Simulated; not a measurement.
Read the following structure.

```
CELL_PARAMETERS angstrom
4.06335 0.00000 0.00000
0.00000 4.06335 0.00000
0.00000 0.00000 3.82665
ATOMIC_POSITIONS crystal
Ca 0.00000 0.00000 0.00000
Sn 0.50000 0.50000 0.50000
O 0.50000 0.50000 0.00000
O 0.00000 0.50000 0.50000
O 0.50000 0.00000 0.50000
```

### Describe what this structure looks like.

The formula is CaSnO3. It belongs to space group P4/mmm (No. 123) and has a primitive tetragonal lattice. The cell comprises 1 formula unit: 1 Ca, 1 Sn, 3 O. The polyhedra are SnO6 octahedra; they share corners. The Ca atoms are each bonded to twelve O in a cuboctahedral arrangement at 2.79 to 2.87 Å. About every Sn there are six O in a distorted octahedral arrangement at 1.91 to 2.03 Å. O bonds to four Ca and two Sn in a distorted octahedral arrangement (2.79 to 2.87 Å to Ca, 1.91 to 2.03 Å to Sn). The bonds build a three-dimensional framework.

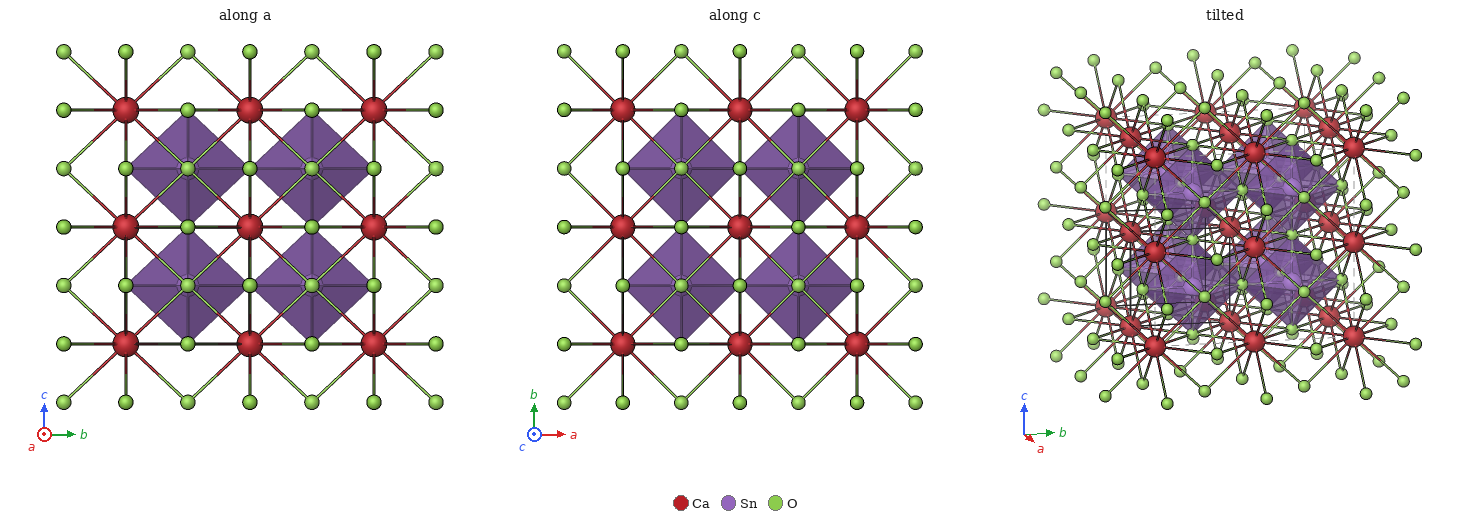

Crystal structure, polyhedral style, seen along the a axis, along the c axis and slightly off an axis. 2×2×2 cells are drawn; the solid outline is the conventional unit cell. A few atoms beyond the faces are included.

The structure was taken from a structure as deposited in the Crystallography Open Database. The cell was then strained or its atoms displaced on purpose. It was run through an electronic-structure code as a DFT input.

At this level of theory the cell isn't at rest (compressed, at 11 GPa), so its distances can differ from those at equilibrium, the more so the softer the solid.

Timing: the PBE single point behind this (5 atoms in its input) took 3.4 s (wall time) on one thread (processor not recorded). The program was a development build.
